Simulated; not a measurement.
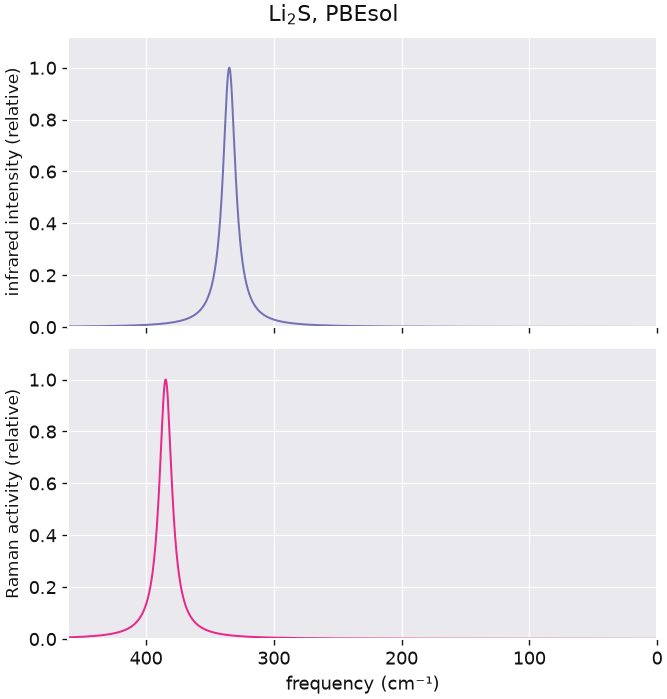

The plot gives the computed infrared and Raman spectrum of the zone-centre phonons for Li₂S, space group Fm-3m (No. 225). Lines are broadened by Lorentzians of 12 cm⁻¹ full width; each panel is scaled to its strongest line. These are zero-field (TO) frequencies; inactive modes don't show.

Structure:
```yaml
crystal:
  lattice:
    - [0.00000, 2.82731, 2.82731]
    - [2.82731, 0.00000, 2.82731]
    - [2.82731, 2.82731, 0.00000]
  atoms:
    - { symbol: Li, position: [0.25000, 0.25000, 0.25000] }
    - { symbol: Li, position: [0.75000, 0.75000, 0.75000] }
    - { symbol: S, position: [0.00000, 0.00000, 0.00000] }
```

How it was computed, with an electronic-structure code: static Raman activity and infrared intensity of zone-centre phonons of an insulator with atoms at rest in the given cell, summed over the level, zero field, imaginary frequencies are negative; plane waves with PAW datasets. Level: PBEsol, no spin polarisation.

wave cutoff 420 eV; k mesh 8×8×8; occupations fixed; pressure 0 GPa.

> Which are the strongest infrared lines?

The strongest infrared line is at 334.9 cm⁻¹, the only infrared-active level.

> Which are the strongest Raman lines?

The strongest Raman line is at 384.7 cm⁻¹, the only Raman-active level.

> Do the two spectra share lines, and what does that say about the symmetry?

No mode is active in both spectra, the mutual exclusion of a crystal with an inversion centre.

The PBEsol phonon run behind this needed 40 s of wall time on one thread of AMD EPYC 9R45 (Zen 5), with a peak memory of 0.63 GiB. The command was `dft run input.yaml --threads 1 --pin off --max-ram 4096MiB --backend cpu --events-out ev --progress --plain --runs-dir out`. The host was shared, and the program was a development build.
